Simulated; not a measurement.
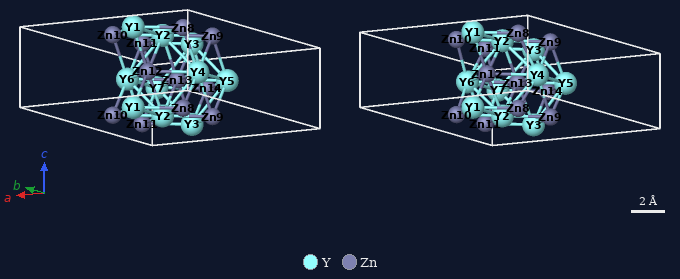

Two geometries of a wire of composition YZn, drawn at one scale. One is the start of a relaxation, the other its converged end. Style: ball-and-stick. Shown: the cell of the calculation, with the vacuum cut short, from a free direction.

Method: DFT PBE, scalar-relativistic, plane waves, PAW. Set-up: plane-wave cutoff 420 eV; k-point mesh 1 × 1 × 7; occupations gaussian; smearing width 0.05 eV; no spin polarisation; cell relaxed at fixed a, b, alpha, beta, gamma; force threshold 0.02 eV/Å; at most 45 steps.

> Which of the two is the end point?

The right one is the relaxed one. Case: wire along [1 1 0], 14 atoms a period. The largest moves relative to the layer's centre, 0.32 Å, are those of Zn8 and Zn10. By element the largest moves are Zn 0.32 Å, Y 0.19 Å. Along the periodic axis the drawn cell goes c 5.061 → 4.719 Å (−6.7 %). Near-neighbour distances that change, for instance: Y1–Zn10 3.099 → 2.843 Å, Y2–Zn10 3.099 → 2.878 Å, Y2–Y3 3.579 → 3.788 Å, Y5–Zn9 3.099 → 2.904 Å. Among the angles between lasting bonds that change: Y1–Zn8–Y4 109.5° → 117.4°, Y1–Zn8–Y2 70.5° → 78.3°, Zn8–Y1–Zn10 109.5° → 102.6°. Over 5 accepted moves (6 points after the start) the energy falls by 0.730 eV per cell of the calculation. Largest force component: 0.96 eV/Å at the start, 0.0094 eV/Å at the end. The SCF was repeated once at an unchanged geometry on a basis and grid sized afresh for the cell, which shifted the energy by 3.5 meV per cell of the calculation at most.

Cost: the PBE cell relaxation behind this (14 atoms in its input) took 3.6 min on 4 threads of AMD EPYC 7R43 (Zen 3), with a peak memory of 2.5 GiB. The command was `dft run input.yaml --threads 4 --pin off --max-ram 9216MiB --backend cpu --events-out ev --progress --plain --runs-dir out`. The host was shared, so the time is rough. The program was a development build.
